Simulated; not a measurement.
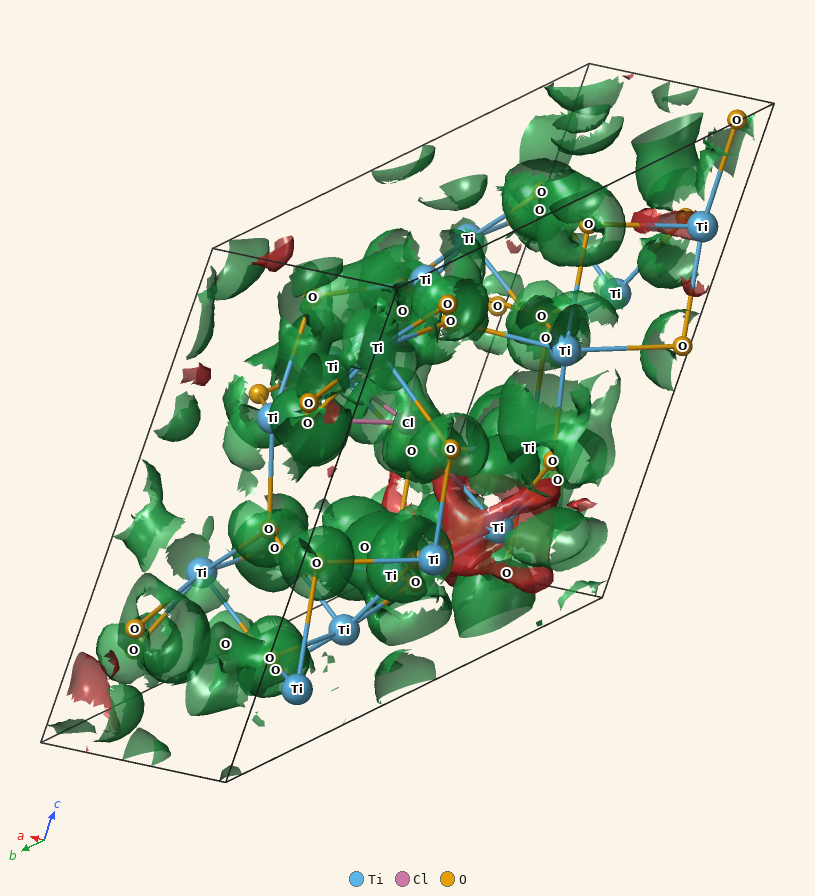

Figure. Cl on an oxygen site in TiO2 (48-site supercell, charge +1 at the neutral defect's positions). Change of density from the neutral defect, for each electron removed, positive where density is lost: green surfaces at +0.003 and red ones at −0.003 1/Å³, in the supercell (defect at the centre) seen at an oblique angle (the regions close to the nuclei are left out). Cores are masked to 1.0 Å (Ti), 0.7 Å (Cl) and 0.6 Å (O).

Host space group Pbcn; k mesh 2×2×2, Gaussian smearing of 0.05 eV; spin-polarised; the charge is compensated by a uniform background, with no correction for the cell's size. The Cl atom has relaxed 0.3 Å away from where it was put; distances are from its end position. Periodic copies of the defect are only 8.7 Å apart, so its states may overlap. The defect started at one place with small seeded moments; other sites and spin states weren't tried.

Theory: DFT PBE, scalar-relativistic, plane waves, PAW.

In a PAW calculation such maps are meaningful between the atoms, not at the nuclei.

Q: Does the defect hold the charge?

A: The map is the change of the whole density, so it holds the host's screening as well as the carrier: under 10 % of it stands above the even share that like atoms far from the site hold, and about 10 % lies on the four atoms within 2.4 Å of the site, out of 48. Shares are sums over atomic cells sized by the Bader volumes. The moment goes from 1.0 to 0.0 μB. The moment changes by about one μB, so the electron removed is of one spin; this alone doesn't say whether it belongs to the defect or to a host band. The neutral cell has no gap at its Fermi level: its highest electrons sit in a partly filled band, so moments needn't be whole; PBE's narrow gaps, its spreading of carriers and the small cell can add to this.

Run times: 5.9 min (charged defect), 17 s (perfect supercell) and 6.8 min (neutral defect), on 4 threads of Arm Neoverse N1, on a shared host.
